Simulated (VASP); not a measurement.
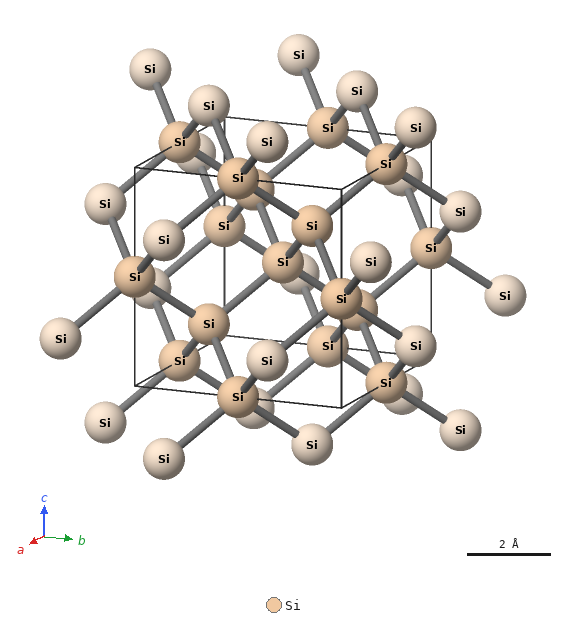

**Figure 1.** The input geometry (ball-and-stick view of the cell 4 times as large as that of the calculation, set on its symmetry axes, seen slightly off an axis; neighbours outside the cell are drawn fainter). An atom can appear more than once, as a periodic image. Near neighbours in the periodic cell (some may lie outside the picture): Si has 4 Si at 2.37 Å.

## Electronic-structure run, with input and output: Si

- system: Si (2 atoms in the cell)
- method: Kohn-Sham DFT of a periodic cell, PBE, VASP PAW PBE potentials, recommended, no spin polarisation (VASP 6.6.1)

The structure derives from an entry of the Crystallography Open Database.

## INCAR
```
SYSTEM = Si
  PREC = Accurate
  ENCUT = 250
  EDIFF = 1E-7
  ISMEAR = 0
  SIGMA = 0.02
  LREAL = .False.
  LASPH = .True.
  NELM = 100
  ALGO = Normal
  ISIF = 2
  LWAVE = .False.
  LCHARG = .False.
  GGA = PE
  NBANDS = 11
```

## KPOINTS
```
regular mesh
0
Gamma
  10 10 10
  0 0 0
```

## KPOINTS_OPT
```
path GXWKGLUWLK,UX
20
line-mode
reciprocal
 0.0000000000  0.0000000000  0.0000000000  G
 0.5000000000  0.0000000000  0.5000000000  X

 0.5000000000  0.0000000000  0.5000000000  X
 0.5000000000  0.2500000000  0.7500000000  W

 0.5000000000  0.2500000000  0.7500000000  W
 0.3750000000  0.3750000000  0.7500000000  K

 0.3750000000  0.3750000000  0.7500000000  K
 0.0000000000  0.0000000000  0.0000000000  G

 0.0000000000  0.0000000000  0.0000000000  G
 0.5000000000  0.5000000000  0.5000000000  L

 0.5000000000  0.5000000000  0.5000000000  L
 0.6250000000  0.2500000000  0.6250000000  U

 0.6250000000  0.2500000000  0.6250000000  U
 0.5000000000  0.2500000000  0.7500000000  W

 0.5000000000  0.2500000000  0.7500000000  W
 0.5000000000  0.5000000000  0.5000000000  L

 0.5000000000  0.5000000000  0.5000000000  L
 0.3750000000  0.3750000000  0.7500000000  K

 0.6250000000  0.2500000000  0.6250000000  U
 0.5000000000  0.0000000000  0.5000000000  X
```

## POSCAR
```
Si                                      
1.0
    0.0000000000      2.7324484597      2.7324484597
    2.7324484597      0.0000000000      2.7324484597
    2.7324484597      2.7324484597      0.0000000000
  Si            
     2
Direct
     0.7500000000000000    0.7500000000000000    0.7500000000000000
     0.5000000000000000    0.5000000000000000    0.5000000000000000
```

Hardware: 1 thread of Intel Xeon (Granite Rapids), 128 GiB of memory available, shared host.

Run as:
```bash
cat potpaw_PBE.64/Si/POTCAR > POTCAR
mpirun -np 1 vasp_std > vasp.out
```

## OSZICAR
```
N       E                     dE             d eps       ncg     rms          rms(c)
DAV:   1     0.905879957340E+00    0.90588E+00   -0.22249E+03  1066   0.329E+02
DAV:   2    -0.107331830648E+02   -0.11639E+02   -0.11101E+02  1376   0.636E+01
DAV:   3    -0.109960636802E+02   -0.26288E+00   -0.26254E+00  1298   0.829E+00
DAV:   4    -0.109976381547E+02   -0.15745E-02   -0.15744E-02  1213   0.823E-01
DAV:   5    -0.109976505186E+02   -0.12364E-04   -0.12364E-04  1279   0.625E-02    0.520E+00
DAV:   6    -0.108813608252E+02    0.11629E+00   -0.64452E-02  1139   0.104E+00    0.317E+00
DAV:   7    -0.108278301003E+02    0.53531E-01   -0.12694E-01  1206   0.157E+00    0.171E-01
DAV:   8    -0.108290311297E+02   -0.12010E-02   -0.54379E-03  1163   0.385E-01    0.799E-02
DAV:   9    -0.108292500350E+02   -0.21891E-03   -0.20638E-04  1273   0.832E-02    0.585E-02
DAV:  10    -0.108292719859E+02   -0.21951E-04   -0.17331E-05  1212   0.235E-02    0.444E-03
DAV:  11    -0.108292730706E+02   -0.10847E-05   -0.22973E-06  1246   0.775E-03    0.330E-03
DAV:  12    -0.108292732359E+02   -0.16525E-06   -0.42638E-07  1200   0.404E-03    0.235E-03
DAV:  13    -0.108292732895E+02   -0.53559E-07   -0.39113E-09   727   0.440E-04
   1 F= -.10829273E+02 E0= -.10829273E+02  d E =-.426838E-15
       N       E                     dE             ncg
DAV:   1     0.787154856499E+03   -0.72970E+04     1042
DAV:   2     0.244352826110E+03   -0.54280E+03     1517
DAV:   3     0.232784718327E+03   -0.11568E+02     1386
DAV:   4     0.232727896374E+03   -0.56822E-01     1241
DAV:   5     0.232727513421E+03   -0.38295E-03     1350
DAV:   6     0.232727509414E+03   -0.40067E-05     1249
DAV:   7     0.232727509366E+03   -0.47964E-07     1340
       N       E                     dE             ncg
DAV:   1     0.100940727929E+04   -0.46171E+04     1042
DAV:   2     0.442230294306E+03   -0.56718E+03     1422
DAV:   3     0.425150729972E+03   -0.17080E+02     1250
DAV:   4     0.425041830295E+03   -0.10890E+00     1168
DAV:   5     0.425041051464E+03   -0.77883E-03     1226
DAV:   6     0.425041043249E+03   -0.82149E-05     1189
DAV:   7     0.425041043155E+03   -0.94410E-07     1227
       N       E                     dE             ncg
DAV:   1     0.667639952249E+03   -0.82861E+04     1050
DAV:   2     0.148266736275E+03   -0.51937E+03     1380
DAV:   3     0.135429655741E+03   -0.12837E+02     1282
DAV:   4     0.135349238173E+03   -0.80418E-01     1216
DAV:   5     0.135348603988E+03   -0.63418E-03     1384
DAV:   6     0.135348598467E+03   -0.55205E-05     1230
DAV:   7     0.135348598406E+03   -0.61057E-07     1353
       N       E                     dE             ncg
DAV:   1     0.690997641307E+03   -0.87874E+04     1074
DAV:   2     0.164404009455E+03   -0.52659E+03     1309
DAV:   3     0.153116606025E+03   -0.11287E+02     1301
DAV:   4     0.153052341055E+03   -0.64265E-01     1249
DAV:   5     0.153051880994E+03   -0.46006E-03     1408
DAV:   6     0.153051877445E+03   -0.35498E-05     1259
DAV:   7     0.153051877407E+03   -0.37888E-07     1391
       N       E                     dE             ncg
DAV:   1     0.655026873378E+04   -0.24058E+04      272
DAV:   2     0.640372657087E+04   -0.14654E+03      377
DAV:   3     0.640100265957E+04   -0.27239E+01      428
DAV:   4     0.640099797359E+04   -0.46860E-02      338
DAV:   5     0.640099796438E+04   -0.92069E-05      413
DAV:   6     0.640099796437E+04   -0.72305E-08      372
```

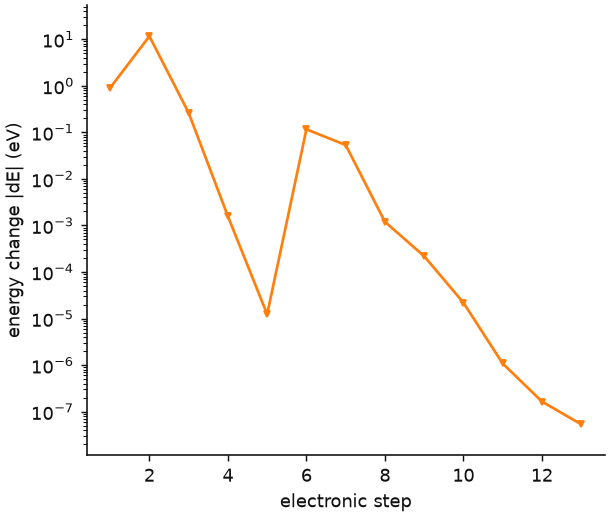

**Figure 2.** Convergence of the self-consistent field: energy change |dE| against the electronic step. It takes 13 electronic steps. The density is held fixed in the first few steps, and dE rises again when its update begins.

## Parts of OUTCAR
```
SYSTEM = Si
   PREC = Accurate
   ENCUT = 250
   EDIFF = 1E-7
   ISMEAR = 0
   LREAL = .False.
   LASPH = .True.
   NELM = 100
   ISIF = 2
   GGA = PE

 ion  position               nearest neighbor table
   1  0.750  0.750  0.750-   2 2.37   2 2.37   2 2.37   2 2.37
   2  0.500  0.500  0.500-   1 2.37   1 2.37   1 2.37   1 2.37

  LATTYP: Found a face centered cubic cell.
 ALAT       =     5.4648969194

  Lattice vectors:

 A1 = (   0.0000000000,   2.7324484597,   2.7324484597)
 A2 = (   2.7324484597,   0.0000000000,   2.7324484597)
 A3 = (   2.7324484597,   2.7324484597,   0.0000000000)

Analysis of symmetry for initial positions (statically):
=====================================================================
 Subroutine PRICEL returns:
 Original cell was already a primitive cell.

 Routine SETGRP: Setting up the symmetry group for a
 face centered cubic supercell.

 Subroutine GETGRP returns: Found 48 space group operations
 (whereof 24 operations were pure point group operations)
 out of a pool of 48 trial point group operations.

The static configuration has the point symmetry T_d .
 The point group associated with its full space group is O_h .

Analysis of symmetry for dynamics (positions and initial velocities):
=====================================================================
 Subroutine PRICEL returns:
 Original cell was already a primitive cell.

 Routine SETGRP: Setting up the symmetry group for a
 face centered cubic supercell.

 Subroutine GETGRP returns: Found 48 space group operations
 (whereof 24 operations were pure point group operations)
 out of a pool of 48 trial point group operations.

The dynamic configuration has the point symmetry T_d .
 The point group associated with its full space group is O_h .

 Subroutine INISYM returns: Found 48 space group operations
 (whereof 24 operations are pure point group operations),
 and found     1 'primitive' translations

----------------------------------------------------------------------------------------

                                     Primitive cell

  volume of cell :      40.8024

  direct lattice vectors                    reciprocal lattice vectors
     0.000000000  2.732448460  2.732448460    -0.182986068  0.182986068  0.182986068
     2.732448460  0.000000000  2.732448460     0.182986068 -0.182986068  0.182986068
     2.732448460  2.732448460  0.000000000     0.182986068  0.182986068 -0.182986068

  length of vectors
     3.864265670  3.864265670  3.864265670     0.316941167  0.316941167  0.316941167

  position of ions in fractional coordinates (direct lattice)
     0.750000000  0.750000000  0.750000000
     0.500000000  0.500000000  0.500000000

  ion indices of the primitive-cell ions
   primitive index   ion index
                 1           1
                 2           2

----------------------------------------------------------------------------------------

 KPOINTS: regular mesh

Automatic generation of k-mesh.
 Grid dimensions read from file:
 generate k-points for:   10   10   10

 Generating k-lattice:

  Cartesian coordinates                     Fractional coordinates (reciprocal lattice)
    -0.018298607  0.018298607  0.018298607     0.100000000  0.000000000  0.000000000
     0.018298607 -0.018298607  0.018298607     0.000000000  0.100000000  0.000000000
     0.018298607  0.018298607 -0.018298607     0.000000000  0.000000000  0.100000000

  Length of vectors
     0.031694117  0.031694117  0.031694117

  Shift w.r.t. Gamma in fractional coordinates (k-lattice)
     0.000000000  0.000000000  0.000000000

 Subroutine IBZKPT returns following result:
 ===========================================

 Found     47 irreducible k-points:

 Following reciprocal coordinates:
            Coordinates               Weight
  0.000000  0.000000  0.000000      1.000000
  0.100000  0.000000  0.000000      8.000000
  0.200000  0.000000  0.000000      8.000000
  0.300000  0.000000  0.000000      8.000000
  0.400000  0.000000  0.000000      8.000000
  0.500000  0.000000  0.000000      4.000000
  0.100000  0.100000  0.000000      6.000000
  0.200000  0.100000  0.000000     24.000000
  0.300000  0.100000  0.000000     24.000000
  0.400000  0.100000  0.000000     24.000000
  0.500000  0.100000  0.000000     24.000000
 -0.400000  0.100000  0.000000     24.000000
 -0.300000  0.100000  0.000000     24.000000
 -0.200000  0.100000  0.000000     24.000000
 -0.100000  0.100000  0.000000     12.000000
  0.200000  0.200000  0.000000      6.000000
  0.300000  0.200000  0.000000     24.000000
  0.400000  0.200000  0.000000     24.000000
  0.500000  0.200000  0.000000     24.000000
 -0.400000  0.200000  0.000000     24.000000
 -0.300000  0.200000  0.000000     24.000000
 -0.200000  0.200000  0.000000     12.000000
  0.300000  0.300000  0.000000      6.000000
  0.400000  0.300000  0.000000     24.000000
 [... further k-points ...]
   k-points           NKPTS =     47   k-points in BZ     NKDIM =     47   number of bands    NBANDS=     11
   number of dos      NEDOS =    301   number of ions     NIONS =      2
   total plane-waves  NPLWV =   8000
   dimension x,y,z NGX =    20 NGY =   20 NGZ =   20
   dimension x,y,z NGXF=    40 NGYF=   40 NGZF=   40
   ions per type =               2
   NGX,Y,Z   is equivalent  to a cutoff of   8.60,  8.60,  8.60 a.u.
   NGXF,Y,Z  is equivalent  to a cutoff of  17.21, 17.21, 17.21 a.u.
 SYSTEM =  Si
   PREC   = accura    normal or accurate (medium, high low for compatibility)
   ISTART =      0    job   : 0-new  1-cont  2-samecut
   ICHARG =      2    charge: 1-file 2-atom 10-const
   ISPIN  =      1    spin polarized calculation?
   LNONCOLLINEAR =      F non collinear calculations
   LSORBIT =      F    spin-orbit coupling
   LASPH  =      T    aspherical Exc in radial PAW
   ENCUT  =  250.0 eV  18.37 Ry    4.29 a.u.   4.98  4.98  4.98*2*pi/ulx,y,z
   NELM   =    100;   NELMIN=  2; NELMDL= -5     # of ELM steps
   EDIFF  = 0.1E-06   stopping-criterion for ELM
   LREAL  =      F    real-space projection
   EDIFFG = 0.1E-05   stopping-criterion for IOM
   NSW    =      0    number of steps for IOM
   IBRION =     -1    ionic relax: 0-MD 1-quasi-New 2-CG
   NFREE  =      0    steps in history (QN), initial steepest desc. (CG)
   ISIF   =      2    stress and relaxation
   ISYM   =      2    0-nonsym 1-usesym 2-fastsym
   POTIM  = 0.5000    time-step for ionic-motion
   TEBEG  =    0.0;   TEEND  =   0.0 temperature during run
   PSTRESS=    0.0 pullay stress
   NELECT =       8.0000    total number of electrons
   NUPDOWN=      -1.0000    fix difference up-down
   EMIN   =  10.00;   EMAX   =-10.00  energy-range for DOS
   EFERMI =   0.00;   METHOD = LEGACY
   ISMEAR =     0;   SIGMA  =   0.02  broadening in eV -4-tet -1-fermi 0-gaus
   EFERMI_NEDOS =   21; number of points for ismear=-14 and -15
   IALGO  =     38    algorithm
   IMIX   =      4    mixing-type and parameters
     AMIX     =   0.40;   BMIX     =  1.00
     AMIX_MAG =   1.60;   BMIX_MAG =  1.00
  volume/ion in A,a.u.               =      20.40       137.67
  Fermi-wavevector in a.u.,A,eV,Ry     =   0.951064  1.797249 12.306766  0.904522
  Thomas-Fermi vector in A             =   2.079499
   LORBIT       =      0    0 simple, 1 ext, 2 COOP (PROOUT), +10 PAW based schemes
   GGA     = PE    functional components
   LHFCALC =     F    Hartree Fock is set to
   AEXX    =    0.0000 exact exchange contribution
   IVDW    =     0    specifies the selected vdW correction
   LEPSILON=     F    determine dielectric tensor
   LRPA    =     F    only Hartree local field effects (RPA)
 non-spin polarized calculation
 Gauss-broadening in eV      SIGMA  =   0.02
  energy-cutoff  :      250.00
  volume of cell :       40.80
 maximum number of plane-waves:       377
   NGX =  9   NGY =  9   NGZ =  9

 number of electron       8.0000001 magnetization

 Free energy of the ion-electron system (eV)
  ---------------------------------------------------
  ext. energy  EPLUGINS =         0.00000000
  ---------------------------------------------------
  free energy    TOTEN  =       -10.82927329 eV

  energy without entropy =      -10.82927329  energy(sigma->0) =      -10.82927329

 E-fermi :   5.7493     XC(G=0):  -9.3362     alpha+bet :-11.7564

 val. band max:        5.6490635088   @ k =   0.0000   0.0000   0.0000
 cond. band min:       6.2682638364   @ k =   0.4000   0.4000   0.0000
 fundamental gap:      0.6192003276
 Fermi energy:         5.7492560753

 k-point     1 :       0.0000    0.0000    0.0000
  band No.  band energies     occupation
      1      -6.1919      2.00000
      2       5.6491      2.00000
      3       5.6491      2.00000
      4       5.6491      2.00000
      5       8.2090      0.00000
      6       8.2090      0.00000
      7       8.2090      0.00000
      8       8.7952      0.00000
      9      13.4284      0.00000
     10      13.4284      0.00000
     11      13.5245      0.00000

 k-point     2 :       0.1000    0.0000    0.0000
  band No.  band energies     occupation
      1      -6.0631      2.00000
      2       4.5026      2.00000
      3       5.4527      2.00000
      4       5.4527      2.00000
      5       8.1773      0.00000
      6       8.4957      0.00000
      7       8.4957      0.00000
      8       9.7651      0.00000
      9      13.0592      0.00000
     10      13.0592      0.00000
     11      14.0556      0.00000

 k-point     3 :       0.2000    0.0000    0.0000
  band No.  band energies     occupation
      1      -5.6829      2.00000
      2       2.6574      2.00000
      3       5.0768      2.00000
      4       5.0768      2.00000
      5       7.8074      0.00000
      6       9.0002      0.00000
      7       9.0002      0.00000
      8      11.5405      0.00000
      9      12.7353      0.00000
     10      12.7353      0.00000
     11      14.7290      0.00000

 k-point     4 :       0.3000    0.0000    0.0000
  band No.  band energies     occupation
      1      -5.0784      2.00000
      2       0.8938      2.00000
      3       4.7446      2.00000
      4       4.7446      2.00000
      5       7.4469      0.00000
      6       9.1832      0.00000
      7       9.1832      0.00000
      8      13.1613      0.00000
      9      13.2639      0.00000
     10      13.2639      0.00000
     11      14.4818      0.00000

 k-point     5 :       0.4000    0.0000    0.0000
  band No.  band energies     occupation
      1      -4.3469      2.00000
      2      -0.5579      2.00000
      3       4.5335      2.00000
      4       4.5335      2.00000
      5       7.2061      0.00000
      6       9.0800      0.00000
      7       9.0800      0.00000
      8      13.4547      0.00000
      9      14.6339      0.00000
     10      14.6339      0.00000
     11      15.5833      0.00000

 [... the levels of 18 k-points are left out ...]

 k-point    24 :       0.4000    0.3000    0.0000
  band No.  band energies     occupation
      1      -4.0653      2.00000
      2       0.2440      2.00000
      3       2.8402      2.00000
      4       3.2512      2.00000
      5       6.7268      0.00000
      6       7.9213      0.00000
      7      12.5262      0.00000
      8      12.6705      0.00000
      9      16.1199      0.00000
     10      16.2234      0.00000
     11      17.7096      0.00000

 [... further k-points ...]

------------------------ aborting loop because EDIFF is reached ----------------------------------------

  FORCE on cell =-STRESS in cart. coord.  units (eV):
  Direction    XX          YY          ZZ          XY          YZ          ZX
  --------------------------------------------------------------------------------------
  -------------------------------------------------------------------------------------
  Total        0.0017840      0.0017840      0.0017840     -0.0000000     -0.0000000      0.0000000
  in kB        0.0700509      0.0700509      0.0700509     -0.0000000     -0.0000000      0.0000000
  external PRESSURE =       0.0700509 kB  Pullay stress =       0.0000000 kB

 VOLUME and BASIS-vectors are now :
 -----------------------------------------------------------------------------
  energy-cutoff  :      250.00
  volume of cell :       40.80
      direct lattice vectors                 reciprocal lattice vectors
     0.000000000  2.732448460  2.732448460    -0.182986068  0.182986068  0.182986068
     2.732448460  0.000000000  2.732448460     0.182986068 -0.182986068  0.182986068
     2.732448460  2.732448460  0.000000000     0.182986068  0.182986068 -0.182986068

 POSITION                                       TOTAL-FORCE (eV/Angst)
 -----------------------------------------------------------------------------------
      4.09867      4.09867      4.09867        -0.000000     -0.000000     -0.000000
      2.73245      2.73245      2.73245         0.000000      0.000000      0.000000
 -----------------------------------------------------------------------------------
    total drift:                                0.000000     -0.000000      0.000000

  FREE ENERGIE OF THE ION-ELECTRON SYSTEM (eV)
  ---------------------------------------------------
  free  energy   TOTEN  =       -10.8292732895 eV

  energy  without entropy=      -10.8292732895  energy(sigma->0) =      -10.82927329
```

## CONTCAR
```
Si
   1.00000000000000
     0.0000000000000000    2.7324484597000001    2.7324484597000001
     2.7324484597000001    0.0000000000000000    2.7324484597000001
     2.7324484597000001    2.7324484597000001    0.0000000000000000
  Si
     2
Direct
     0.7500000000000000    0.7500000000000000    0.7500000000000000
     0.5000000000000000    0.5000000000000000    0.5000000000000000

  0.00000000E+00  0.00000000E+00  0.00000000E+00
  0.00000000E+00  0.00000000E+00  0.00000000E+00
```

## Results in brief

- outcome: converged
- space group (tolerance 0.01 Å): Fd-3m (227)
- electrons treated: 8
- free energy: −10.8293 eV
- gap on the k-point mesh: 0.62 eV
- gap on the band path: 0.61 eV
- pressure: 0.01 GPa
- largest force (length of the vector): under 0.001 eV/Å
- wall time: 10 s
- peak memory: 0.12 GiB
